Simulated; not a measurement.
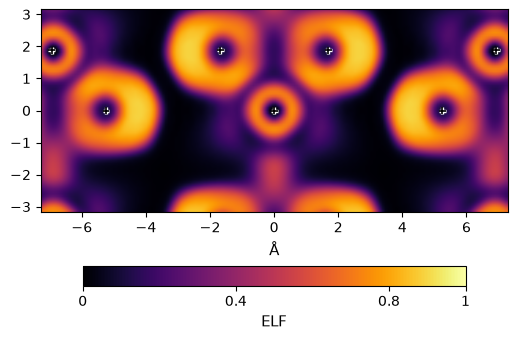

The ELF on a plane through atoms (crosses mark nuclei in the plane).

Level of theory: DFT, r2SCAN, PAW with the program's default frozen-core files, scalar-relativistic; relaxation of cell and atoms.

Candidates:
A. WSe$_{2}$, a = 3.25 Å, b = 3.25 Å, c = 13.86 Å, α = 90.00°, β = 90.00°, γ = 120.00°. Space group P6₃/mmc; changed on purpose from its base cell (in-plane strain -0.02, out-of-plane length and atoms relaxed by PAW); computed pressure about 3 GPa in this cell.
B. MoSe$_{2}$, a = 3.19 Å, b = 3.19 Å, c = 11.96 Å, α = 90.00°, β = 90.00°, γ = 120.00°. Space group P6₃/mmc; computed pressure about 15 GPa in this cell; computed without spin polarisation.
C. CdTe, a = 4.50 Å, b = 4.50 Å, c = 7.41 Å, α = 90.00°, β = 90.00°, γ = 120.00°. Space group P6₃mc; a structure from a database of computed crystals, not necessarily the ambient phase; computed pressure about 4 GPa in this cell.

Question: Which candidate gave the map?

Answer: Candidate A: WSe$_{2}$ on the (110) plane of the conventional cell, which holds W and Se. W–Se (2.52 Å): the ELF is about 0.55 at the midpoint.

Time and hardware: 3 timed runs behind this (r2SCAN relaxation; inputs of 4 to 6 atoms) took 54 s to 2.2 min of wall time each, on one thread of Arm Neoverse V1 or Arm Neoverse V2. The hosts were shared, so the times are rough. The program was a development build.
